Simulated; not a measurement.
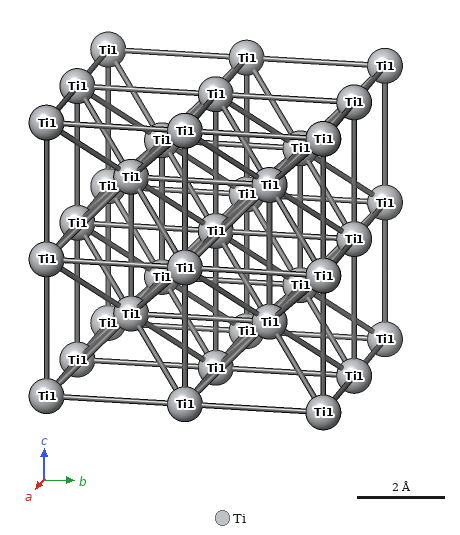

Reference structure: a symmetric starting cell of Ti. The picture is a ball-and-stick view of the conventional cell (2 times the calculation's cell), repeated 2 × 2 × 2 with one cell outlined, seen slightly off an axis. Lengths and directions refer to the drawn axes.

All numbers below come from an electronic-structure code, DFT PBEsol, scalar-relativistic, plane waves, PAW. Settings: plane-wave cutoff 420 eV; k-point mesh 16 × 16 × 16; occupations gaussian; smearing width 0.1 eV; no spin polarisation.

Now this is done to it. The cell is strained by +10.6 % along b and +1.6 % across it (volume +14.3 %), the atoms keeping their fractional coordinates. No relaxation follows. The starting cell wasn't computed here and needn't be at equilibrium, so the pressure needn't be due to the change alone.

> Predict the response.

The pressure is −15.9 GPa (not all of it need come from the change, since the unchanged cell can be under pressure at this level too). The principal stresses (compression positive) are −14.5 GPa along b and −16.6 GPa across it. All forces vanish by symmetry. Near-neighbour distances before and after: Ti–Ti 3.282 → 3.336 to 3.631 Å, Ti–Ti 2.842 → 2.977 Å. The space group (tolerance 0.01 Å) goes from Im-3m (No. 229) to I4/mmm (No. 139).

Drawn alike, the variant:

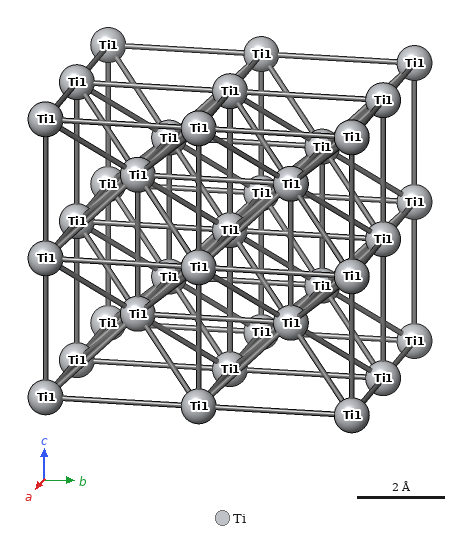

The PBEsol single point behind this took 10 s (wall time) on one thread (processor not recorded). Command: `dft run input.yaml --threads 1 --pin off --max-ram 1331MiB --backend cpu --events-out ev --progress --plain --runs-dir out`. The program was a development build.
